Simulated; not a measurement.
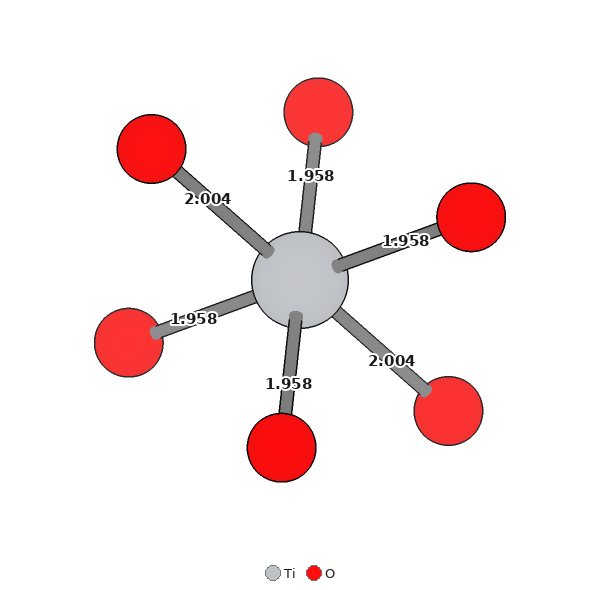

The surroundings of site Ti1 (at 0.000, 0.000, 0.000) in TiO₂ (P4_2/mnm), with bond lengths in Å.

Origin of the cell: coordinates from a relaxation with DFT, PBE, plane waves, PAW.

```yaml
crystal:
  lattice:
    - [4.64326, 0.00000, 0.00000]
    - [0.00000, 4.64326, 0.00000]
    - [0.00000, 0.00000, 2.96390]
  atoms:
    - { symbol: Ti, position: [0.00000, 0.00000, 0.00000] }
    - { symbol: Ti, position: [0.50000, 0.50000, 0.50000] }
    - { symbol: O, position: [0.30513, 0.30513, 0.00000] }
    - { symbol: O, position: [0.19487, 0.80513, 0.50000] }
    - { symbol: O, position: [0.69487, 0.69487, 0.00000] }
    - { symbol: O, position: [0.80513, 0.19487, 0.50000] }
```

Bond valence s = exp((R0 − d)/b), R0 fitted to published crystal structures with b = 0.37 Å; R0 in Å: Ti3+–O 1.778; Ti4+–O 1.801.

### Which oxidation state of Ti do these bonds support?

With the Ti3+ parameters the computed sum is 4 × 0.615 + 2 × 0.543 = 3.54. With the Ti4+ parameters the computed sum is 4 × 0.654 + 2 × 0.578 = 3.77. The sum matches its own assumption best for Ti4+, which also balances the formula's charge.

### And over the whole structure?

```
site              x, y, z  formal valence  bond-valence sum  difference
 Ti1  0.000, 0.000, 0.000              +4              3.87       -0.13
  O1  0.305, 0.305, 0.000              −2              1.93       -0.07
```

These sums include all anions within 5 Å. The global instability index (root mean square of the differences over all atoms) is 0.09 v.u.: little strain. Cells relaxed with PBE tend to have slightly long bonds, which would lower such sums; a cell held at other lengths needn't follow.
